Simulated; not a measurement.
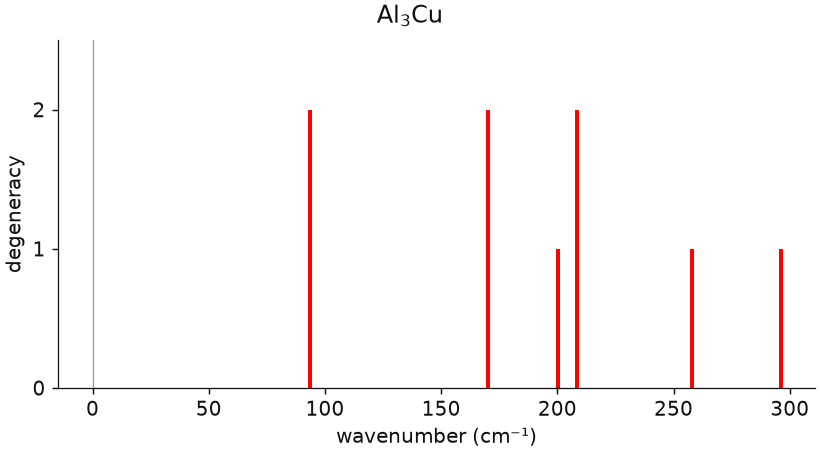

The figure shows the zone-centre optical phonon frequencies (the three acoustic modes are left out) for Al₃Cu, space group P4/mmm (No. 123).

Cell as given: a = 2.761 Å, b = 2.761 Å, c = 7.498 Å, α = 90.00°, β = 90.00°, γ = 90.00°; 4 atoms.

Computed with an electronic-structure code: harmonic phonon frequencies at the zone centre with atoms at rest in the given cell, without the long-range term of polar modes, the three translations left out, imaginary frequencies are negative; plane waves with PAW datasets, Γ-centred k mesh. Level: LDA, no spin polarisation.

```csv
setting,value
wave cutoff,420 eV
k mesh,16×16×6
occupations,Fermi–Dirac
smearing width,0.15 eV
pressure,0 GPa
phonon method,linear response
```

This calculation gives: highest mode 296.1 cm⁻¹ and lowest optical mode 93.6 cm⁻¹.

Now the level changes from LDA to PBEsol, and the cell is that level's own (14.69 against 14.29 Å³/atom). What happens?

The highest mode falls from 296.1 to 294.8 cm⁻¹ (−0.4 %) and the lowest optical mode rises from 93.6 to 97.1 cm⁻¹ (+3.7 %).

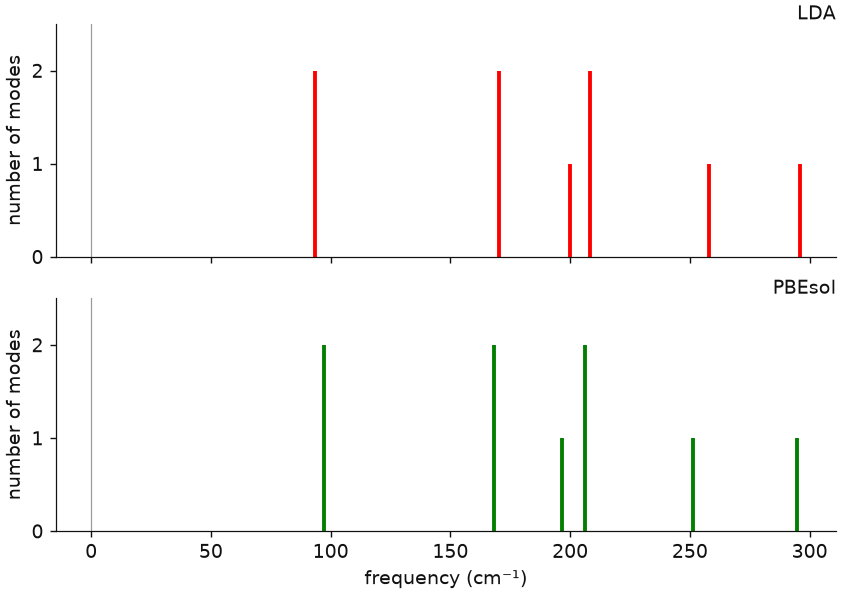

The two results together.

For both, limits of the calculation: metal sensitive to the k mesh.

Wall times: LDA phonon run, 2.4 min; PBEsol phonon run, 2.4 min. They ran on one thread of Intel Xeon Platinum 8488C (Sapphire Rapids). The times give a sense of scale, and aren't a controlled comparison. The hosts were shared, so the times are rough. The program was a development build.
